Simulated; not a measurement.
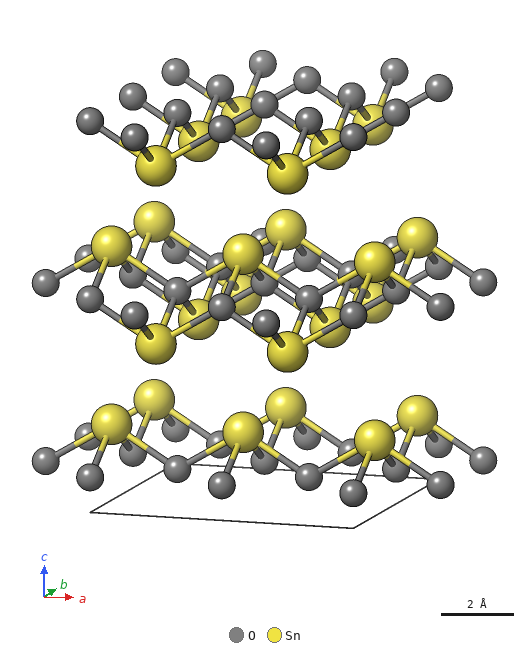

This is a (0 0 1) slab of SnO as cut from the relaxed bulk. Style: ball-and-stick. Shown: the 2 × 2 repeat of the cell, outlined in the plane, without the vacuum, slightly off an axis.

Computed with an electronic-structure code, DFT PBE, scalar-relativistic, plane waves, PAW. Settings: plane-wave cutoff 420 eV; occupations gaussian; no spin polarisation. The k-mesh is chosen for each cell (10×10×8, 9×9×1). Smearing widths differ between the runs.

The variant: The atoms of the slab are relaxed at the bulk's in-plane cell.

Input file:
```yaml
crystal:
  lattice:
    - [3.8681707533, 0.0, 0.0]
    - [0.0, 3.8681707533, 0.0]
    - [0.0, 0.0, 25.1345537646]
  atoms:
    - { symbol: O, position: [0.0, 0.0, 0.2983939986] }
    - { symbol: O, position: [0.5, 0.5, 0.2983939986] }
    - { symbol: Sn, position: [0.0, 0.5, 0.3445085879] }
    - { symbol: Sn, position: [0.5, 0.0, 0.4538854106] }
    - { symbol: O, position: [0.0, 0.0, 0.5] }
    - { symbol: O, position: [0.5, 0.5, 0.5] }
    - { symbol: Sn, position: [0.0, 0.5, 0.5461145894] }
    - { symbol: Sn, position: [0.5, 0.0, 0.6554914121] }
    - { symbol: O, position: [0.0, 0.0, 0.7016060014] }
    - { symbol: O, position: [0.5, 0.5, 0.7016060014] }
basis:
  ecutwfc: 420
kpoints:
  mp_grid: { grid: [9, 9, 1] }
hamiltonian:
  xc: pbe
scf:
  occupations: { method: gaussian, width: 0.05 }
output:
  forces: true
  eigenvalues: true
  write_density: true
  write_potential: true
  elf: true
  volumetric_format: npy
relax:
  adjacent_minimum: "off"
  f_tol: 0.02
  max_steps: 60
efield:
  axis: 3
  dipole_correction: true
  ramp_width: 0.04
```

Command:
```bash
dft run input.yaml --threads 1 --pin off --max-ram 2560MiB --backend cpu --events-out ev --progress --plain --runs-dir out
```

Q: What is the effect?

A: The slab isn't stoichiometric; relaxing it gains 2.334 J/m². The top spacing, between the O2 and Sn planes, goes from 1.16 to -0.01 Å (−100.7 %), the bottom one (O2 to Sn) from 1.16 to -0.01 Å (−100.7 %). The cell doesn't change. The largest moves relative to the layer's centre, 1.64 Å, are those of Sn3 and Sn8. Sn8 goes along the normal (+c). By element the largest moves are Sn 1.64 Å, O 0.48 Å. Among the bonded contacts that change: O–Sn 2.255 → 1.934 to 2.260 Å.

The changed structure in the same view:

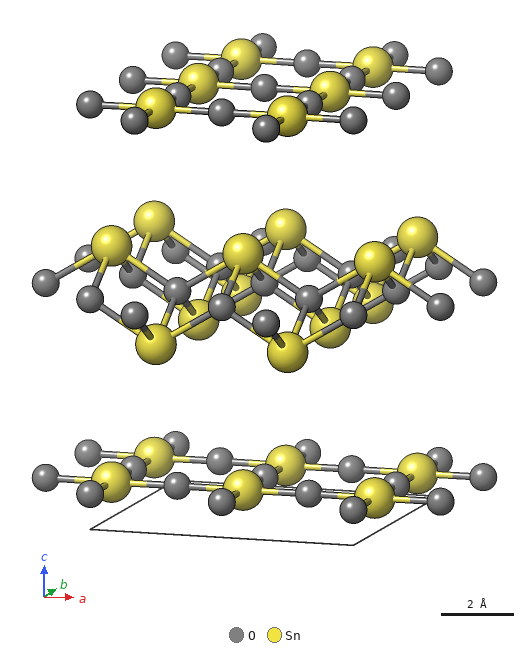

Limits of the set-up: layers or molecules are held without a dispersion correction, so any spacing between them is unreliable.

Wall time of the runs, where recorded: PBE single point (2 runs, 4 to 10 atoms), 22 to 34 s each; PBE relaxation (10 atoms), 8.1 min. They ran on one thread of virtual AMD Turin (Zen 5). The times give a sense of scale, and aren't a controlled comparison. The hosts were shared, so the times are rough. The program was a development build.
